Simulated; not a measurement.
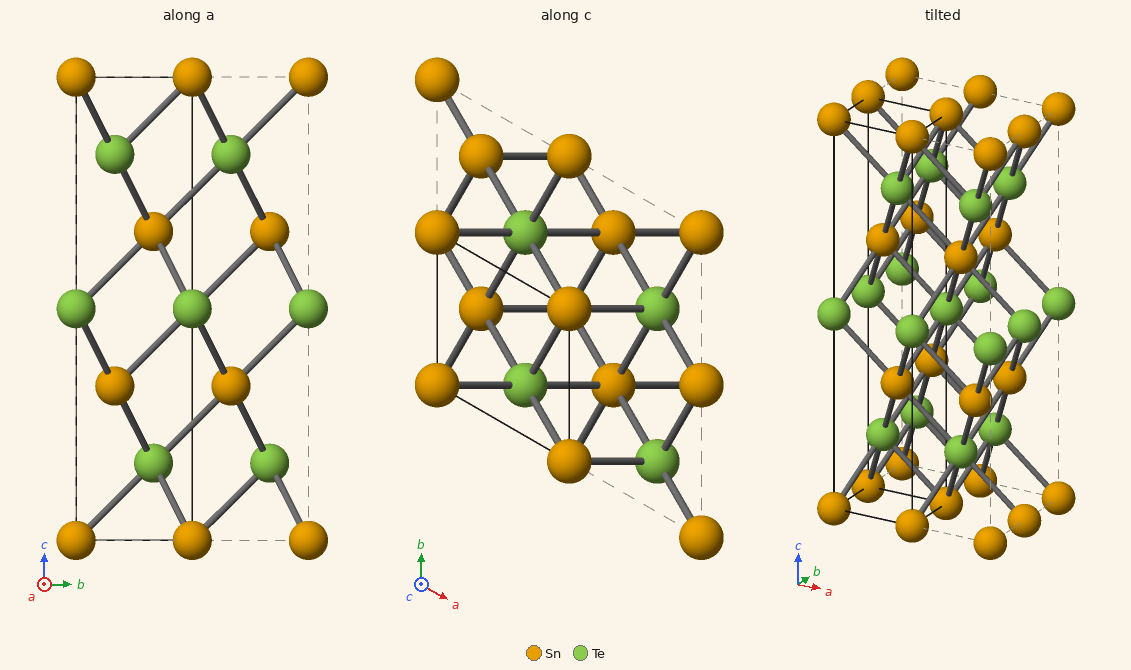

This ball-and-stick model is shown along the a axis, along the c axis and slightly off an axis. The drawing covers 2×2×1 cells, and the solid lines enclose one conventional unit cell. Cell: a = 3.981 Å, b = 3.981 Å, c = 13.749 Å, α = 90.00°, β = 90.00°, γ = 120.00°.

Formula: SnTe. Space group: R-3m (No. 166). Lattice: rhombohedral (trigonal R). In the cell are 3 Sn, 3 Te, which makes 3 formula units. The Sn atoms are each bonded to six Te in a distorted octahedral arrangement at about 3.2 Å. The Te atoms are each bonded to six Sn in a distorted octahedral arrangement at about 3.2 Å. The bonds build a three-dimensional framework.

Starting structure: a structure as deposited in the Crystallography Open Database. The cell was then strained or its atoms displaced on purpose. A calculation with the program used it as input.

Cost: the PBE single point behind this (2 atoms in its input) took 10 s on one thread of Arm Neoverse V1, with a peak memory of 0.41 GiB. The host was shared with other jobs. The program was a development build.
